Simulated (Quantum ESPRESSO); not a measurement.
## Energy of Al₂Ru along an even scaling of the cell

System: Al₂Ru (I4/mmm, 3 atoms in the cell).
Method: Kohn-Sham DFT of a periodic cell, LDA, GBRV 1.5 LDA, no spin polarisation (Quantum ESPRESSO 7.5).

The 7 runs differ only in the geometry, by an even scaling of the cell at fixed fractional positions. The structure derives from a Materials Project entry.

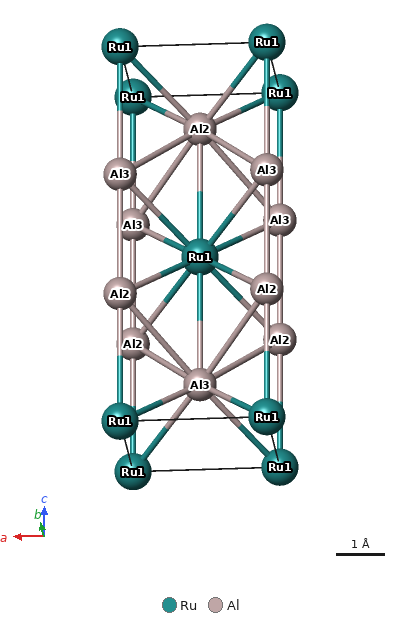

Figure 1. The structure of run 4 (ball-and-stick view of the cell 2 times as large as that of the calculation, set on its symmetry axes, seen at an oblique angle; atoms are numbered from 1 in the order of the input). An atom can appear more than once, as a periodic image.

**Input of run 4**
```
&CONTROL
  calculation = 'scf'
  prefix = 'pwscf'
  outdir = './tmp'
  pseudo_dir = './pseudo'
  tprnfor = .true.
  tstress = .true.
  disk_io = 'nowf'
/
&SYSTEM
  ibrav = 0
  nat = 3
  ntyp = 2
  ecutwfc = 45
  ecutrho = 360
  nbnd = 18
  occupations = 'smearing'
  smearing = 'fd'
  degauss = 0.00367493
/
&ELECTRONS
  conv_thr = 6d-10
  electron_maxstep = 120
  mixing_beta = 0.5
/
ATOMIC_SPECIES
Ru   101.0700 ru_lda_v1.2.uspp.F.UPF
Al    26.9815 al_lda_v1.uspp.F.UPF
CELL_PARAMETERS angstrom
  -1.5604216200    1.5604216200    4.2218055900
   1.5604216200   -1.5604216200    4.2218055900
   1.5604216200    1.5604216200   -4.2218055900
ATOMIC_POSITIONS crystal
Ru     0.0000000000    0.0000000000    0.0000000000
Al     0.3407978100    0.3407978100    0.0000000000
Al     0.6592021900    0.6592021900    0.0000000000
K_POINTS automatic
12 12 12 0 0 0
```

Command:
```bash
OMP_NUM_THREADS=1 mpirun -n 2 pw.x -nk 2 -in pw.in > pw.out
```

Lattice vectors (Å) and fractional positions of run 4:
```
  -1.560422    1.560422    4.221806
   1.560422   -1.560422    4.221806
   1.560422    1.560422   -4.221806
Ru  0.000000  0.000000  0.000000
Al  0.340798  0.340798 -0.000000
Al  0.659202  0.659202  0.000000
```

Run 6 differs from it as follows:
```diff
-  -1.5604216200    1.5604216200    4.2218055900
-   1.5604216200   -1.5604216200    4.2218055900
-   1.5604216200    1.5604216200   -4.2218055900
+  -1.5809558382    1.5809558382    4.2773620346
+   1.5809558382   -1.5809558382    4.2773620346
+   1.5809558382    1.5809558382   -4.2773620346
```

**Results, with one run withheld**

```tsv
run	volume per atom (Å³)	free energy per atom, from the lowest run given (meV)	pressure (GPa)
1	12.884	11.20	7.68
2	13.158	1.93	3.14
3	13.432	0.00	−0.92
4	13.706	4.68	−4.57
5	13.980	15.25	−7.83
6	14.255	?	?
7	14.529	51.68	−13.35
```

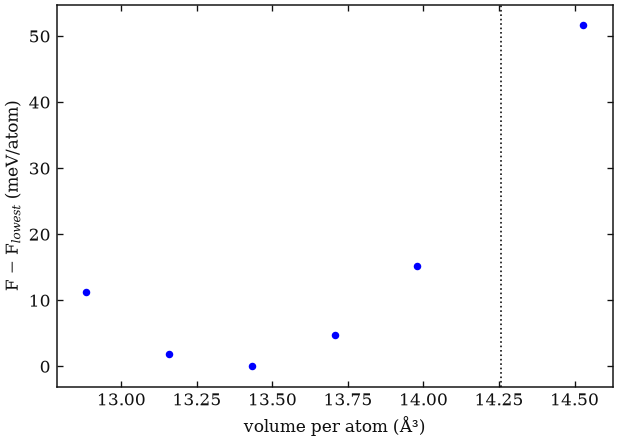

Figure 2. Free energy per atom of the runs given; the dotted line marks run 6.

Estimate the energy of run 6 from the others.

A cubic polynomial in V^(−2/3) (the Birch–Murnaghan form), fitted to the 6 runs given, misses them by at most 0.01 meV per atom. With x = V^(−2/3) − 0.17554 Å⁻², it reads F = 2.0765 − 2260.4 x + 5.6896e+05 x² + 7.8841e+05 x³ (meV per atom). At run 6 it gives 31.14 meV per atom, and the run itself gives 31.11. The slope of the fit gives a pressure −dF/dV of −10.69 GPa there, and the run prints −10.75 GPa. The two needn't agree exactly: the fit is approximate, and the printed stress carries an error of its own. The fit has its minimum at 13.370 Å³ per atom, where V d²F/dV² gives 193 GPa. Cell shape and fractional positions are held, so this is the stiffness under even scaling; the relaxed bulk modulus wasn't computed.

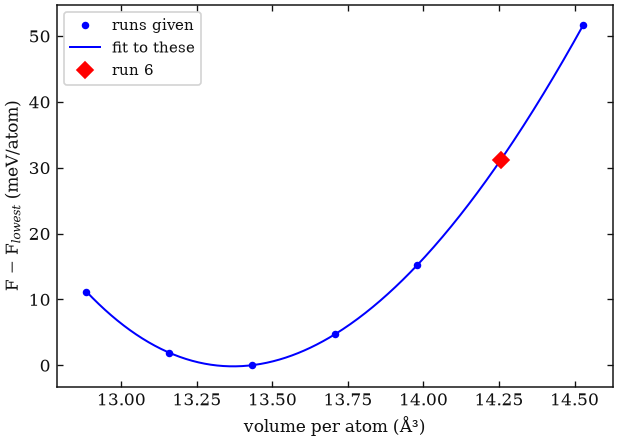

Figure 3. The fit and the withheld run.

**Some lines of the output (run 6)**
```
[...]
     number of k points=   163  Fermi-Dirac smearing, width (Ry)=  0.0037
     total energy              =    -206.71189472 Ry
     total energy              =    -207.20152317 Ry
     total energy              =    -207.86535662 Ry
     total energy              =    -207.86809476 Ry
     total energy              =    -207.86839089 Ry
     total energy              =    -207.86842015 Ry
     total energy              =    -207.86842565 Ry
     total energy              =    -207.86842580 Ry
     the Fermi energy is    13.2070 ev
!    total energy              =    -207.86842580 Ry
     The total energy is F=E-TS. E is the sum of the following terms:
     Computing stress (Cartesian axis) and pressure
          total   stress  (Ry/bohr**3)                   (kbar)     P=     -107.45
```

Notes on the run: negative rho.

Timing: 7 timed runs behind this (LDA single point; inputs of 3 atoms) took 49 to 54 s of wall time each (median 53 s), on 2 MPI ranks of Arm Neoverse V2. The hosts were shared, so the times are rough.
